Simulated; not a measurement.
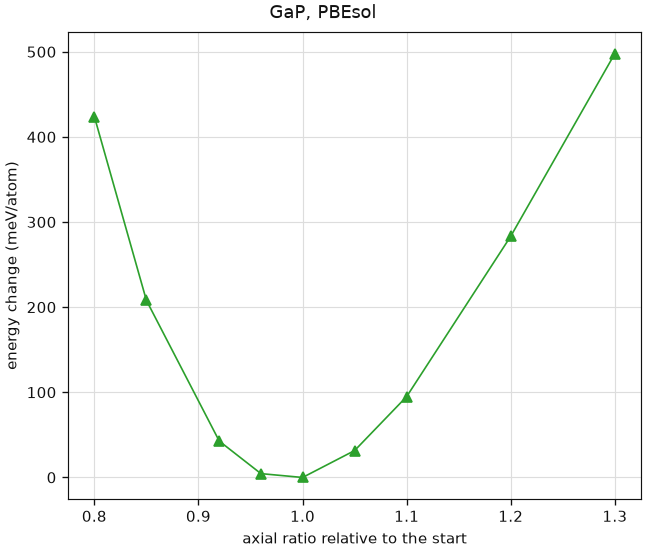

The picture above shows the energy change against relative axial ratio for GaP, space group P6_3mc (No. 186).

Structure:
```
CELL_PARAMETERS angstrom
3.84172 0.00000 0.00000
-1.92086 3.32703 0.00000
0.00000 0.00000 6.33293
ATOMIC_POSITIONS crystal
Ga 0.66667 0.33333 0.50005
Ga 0.33333 0.66667 0.00005
P 0.66667 0.33333 0.87395
P 0.33333 0.66667 0.37395
```

Method: deformation of a crystal at fixed volume, lengths along the axis scaled against those across it, fractional coordinates fixed, by plane-wave density functional theory with PAW datasets, free energies less that of the undisturbed cell, pressure positive in compression; scalar-relativistic. Level: PBEsol, no spin polarisation.

wave cutoff 420 eV; k mesh 3×3×2; occupations Gaussian; smearing width 0.05 eV; k shift (0, 0, 0) (mesh steps); start as given; path axial; axis direction (0, 0, 1) (Cartesian unit vector).

From this curve and the settings, what does the calculation give for the pressure and gap on the k mesh at the same points?

The pressure goes from 8.756 GPa at relative axial ratio 0.80 to 8.548 GPa at 1.30, not monotonically, with a low of 0.254 GPa at 1.00. The gap on the k mesh is closed at 4 of the 9 points and is largest, 1.426 eV, at 1.05.

```json
{"axial ratio relative to the start": "0.80", "pressure (GPa)": "8.756", "gap on the k mesh (eV)": "0.000"}
{"axial ratio relative to the start": "0.85", "pressure (GPa)": "4.799", "gap on the k mesh (eV)": "0.000"}
{"axial ratio relative to the start": "0.92", "pressure (GPa)": "1.323", "gap on the k mesh (eV)": "0.465"}
{"axial ratio relative to the start": "0.96", "pressure (GPa)": "0.486", "gap on the k mesh (eV)": "0.854"}
{"axial ratio relative to the start": "1.00", "pressure (GPa)": "0.254", "gap on the k mesh (eV)": "1.222"}
{"axial ratio relative to the start": "1.05", "pressure (GPa)": "0.643", "gap on the k mesh (eV)": "1.426"}
{"axial ratio relative to the start": "1.10", "pressure (GPa)": "1.628", "gap on the k mesh (eV)": "0.944"}
{"axial ratio relative to the start": "1.20", "pressure (GPa)": "4.895", "gap on the k mesh (eV)": "0.000"}
{"axial ratio relative to the start": "1.30", "pressure (GPa)": "8.548", "gap on the k mesh (eV)": "0.000"}
```

Caveats: coarse k mesh; gap closes along the scan on a mesh chosen for the insulator; odd k mesh can miss points on the zone edge; reference crystal is not relaxed; the atomic fractions, and in a volume scan the shape, are frozen while scaling, which makes layered, chain and framework solids too stiff.

Timing: 9 of the runs behind this (PBEsol single point; inputs of 4 atoms) needed 2.7 to 3.2 s of wall time each (median 2.9 s), on one thread of Intel Xeon at 2.5 GHz (Skylake/Cascade Lake). Launch command: `dft run input.yaml --threads 1 --pin off --max-ram 2560MiB --backend cpu --events-out ev --progress --plain --runs-dir out`. The hosts were shared with other jobs. The program was a development build.
